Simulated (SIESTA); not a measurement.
**InP: 7 runs along one coordinate**

System: InP (2 atoms in the cell).
Method: Kohn-Sham DFT of a periodic cell, PBE, PseudoDojo 0.4 standard, converted to PSML, no spin polarisation (SIESTA 5.4.2).

The 7 runs differ only in the geometry, by an even scaling of the cell at fixed fractional positions. The structure derives from an entry of the Crystallography Open Database.

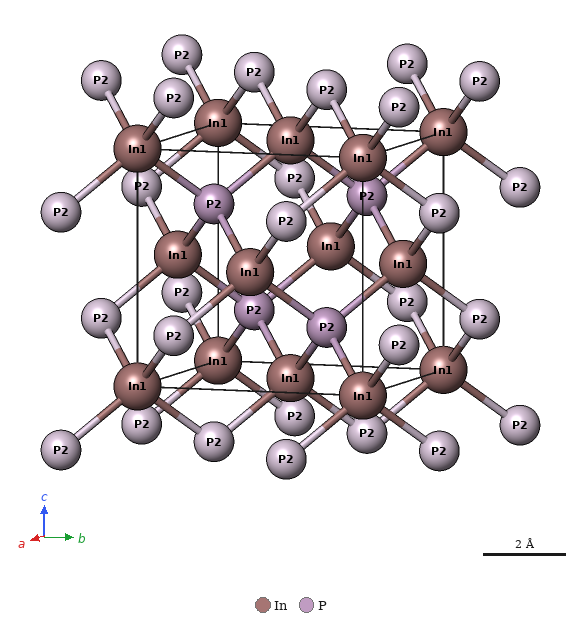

Figure 1. The structure of run 4 (ball-and-stick view of the cell 4 times as large as that of the calculation, set on its symmetry axes, seen slightly off an axis; neighbours outside the cell are drawn fainter; atoms are numbered from 1 in the order of the input). An atom can appear more than once, as a periodic image.

## Input of run 4
```
SystemName                      InP
SystemLabel                     InP
NumberOfSpecies                 2
NumberOfAtoms                   2
%block ChemicalSpeciesLabel
  1  49 In
  2  15 P
%endblock ChemicalSpeciesLabel

LatticeConstant                 1.0 Ang
%block LatticeVectors
     0.0000000000     2.9305000000     2.9305000000
     2.9305000000     0.0000000000     2.9305000000
     2.9305000000     2.9305000000     0.0000000000
%endblock LatticeVectors
AtomicCoordinatesFormat         Fractional
%block AtomicCoordinatesAndAtomicSpecies
     0.0000000000     0.0000000000     0.0000000000  1  In
     0.7500000000     0.7500000000     0.7500000000  2  P
%endblock AtomicCoordinatesAndAtomicSpecies

%block kgrid.MonkhorstPack
    8   0   0  0.0
    0   8   0  0.0
    0   0   8  0.0
%endblock kgrid.MonkhorstPack
XC.Functional                   GGA
XC.Authors                      PBE
PAO.BasisSize                   TZDP
PAO.EnergyShift                 0.003 Ry
Mesh.Cutoff                     500 Ry
OccupationFunction              FD
ElectronicTemperature           0.05 eV
MaxSCFIterations                120
SCF.MustConverge                false
SCF.Mixer.Method                Pulay
SCF.Mixer.Weight                0.25
SCF.Mixer.History               8
SCF.DM.Tolerance                5.0e-05
SCF.H.Tolerance                 1.0e-03 eV
WriteForces                     true
Charge.Mulliken                 end
%block PAO.PolarizationScheme
  In non-perturbative
  P non-perturbative
%endblock PAO.PolarizationScheme
%block PAO.Basis
  In 4
  n=5 0 3
    6.996 0.000 0.000
  n=5 1 3
    9.500 0.000 0.000
  n=4 2 2
    4.106 0.000
  n=5 2 2
    9.500 0.000
%endblock PAO.Basis
```

Command:
```bash
siesta < InP.fdf > InP.out 2>&1
```

Run 6 differs from it as follows:
```diff
-     0.0000000000     2.9305000000     2.9305000000
-     2.9305000000     0.0000000000     2.9305000000
-     2.9305000000     2.9305000000     0.0000000000
+     0.0000000000     2.9690636329     2.9690636329
+     2.9690636329     0.0000000000     2.9690636329
+     2.9690636329     2.9690636329     0.0000000000
```

## Results, with one run withheld

| run | volume per atom (Å³) | free energy per atom, from the lowest run given (meV) | pressure (GPa) | gap on the mesh (eV) |
| --- | --- | --- | --- | --- |
| 1 | 23.657 | 75.25 | 9.37 | 1.23 |
| 2 | 24.160 | 49.11 | 7.32 | 1.11 |
| 3 | 24.663 | 29.19 | 5.41 | 0.98 |
| 4 | 25.167 | 14.92 | 3.72 | 0.86 |
| 5 | 25.670 | 5.62 | 2.22 | 0.74 |
| 6 | 26.173 | ? | ? | ? |
| 7 | 26.677 | 0.00 | −0.30 | 0.51 |

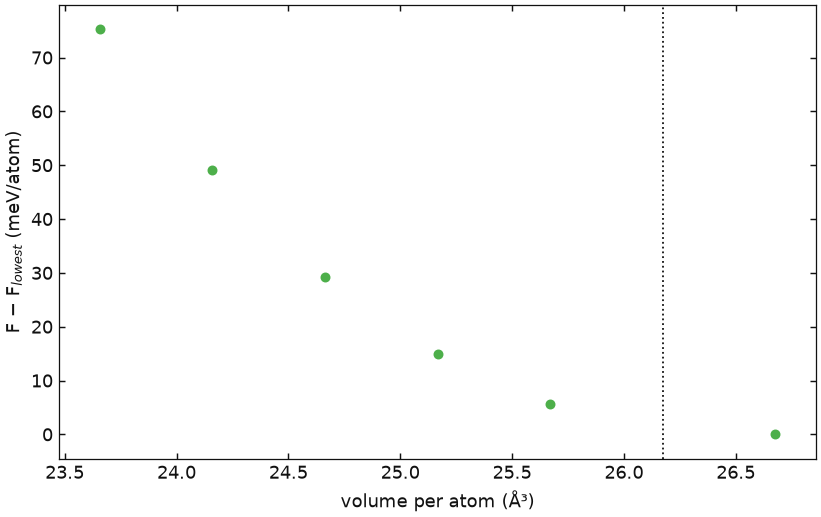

Figure 2. Free energy per atom of the runs given; the dotted line marks run 6.

What should run 6 give?

A cubic polynomial in V^(−2/3) (the Birch–Murnaghan form), fitted to the 6 runs given, misses them by at most 0.02 meV per atom. With x = V^(−2/3) − 0.11707 Å⁻², it reads F = 20.003 + 8733.9 x + 9.6319e+05 x² + 3.6571e+06 x³ (meV per atom). At run 6 it gives 0.81 meV per atom, and the run itself gives 0.85. The slope of the fit gives a pressure −dF/dV of 0.87 GPa there, and the run prints 0.87 GPa. The fit has its minimum at 26.532 Å³ per atom, where V d²F/dV² gives 61.9 GPa: the bulk modulus at this level, since symmetry fixes the shape and the positions. The gap on the mesh goes, without turning, from 1.23 eV in run 1 to 0.51 eV in run 7; run 6 has 0.62 eV. These are gaps of this functional on this mesh, which can miss the band edges; they aren't the measured gap.

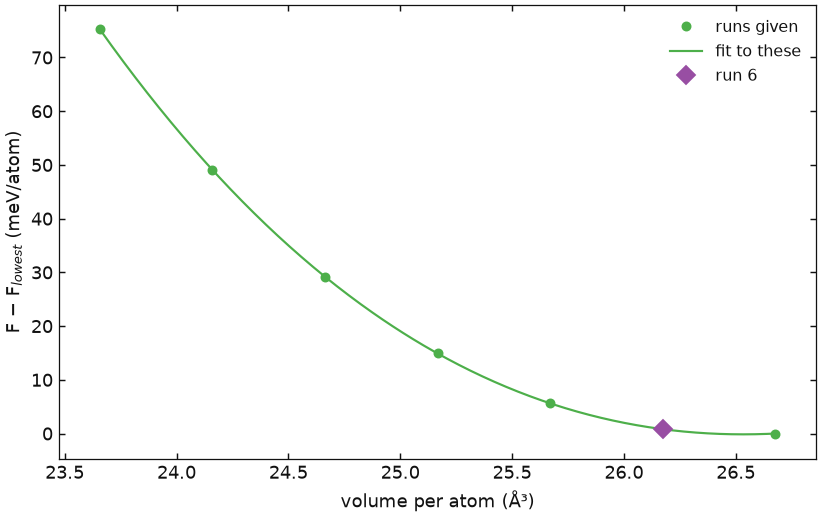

Figure 3. The fit and the withheld run.

## Some lines of the output (run 6)
```
[...]
outcell: Cell volume (Ang**3)        :     52.3466
stepf: Fermi-Dirac step function
siesta: Etot    =     -1996.259676
siesta: FreeEng =     -1996.259676
        iscf     Eharris(eV)        E_KS(eV)     FreeEng(eV)     dDmax    Ef(eV) dHmax(eV)
siesta: E_KS(eV) =            -1996.8953
siesta: E_KS - E_eggbox =     -1996.8953
siesta: Etot    =     -1996.895345
siesta: FreeEng =     -1996.895356
siesta:         Fermi =      -4.786489
siesta: Cell volume =         52.346604 Ang**3
    Orbital volume contribution        =           3.957831 eV
```

Notes: Points of doubt noted for this run: mulliken charges of long orbitals. With a small basis of atomic orbitals these values can differ much from converged plane-wave results.

Cost: 7 timed runs behind this (PBE single point; inputs of 2 atoms) took 57 to 66 s of wall time each (median 62 s), on one thread of Intel Xeon 6975P-C (Granite Rapids). The hosts were shared with other jobs, which can slow a run.
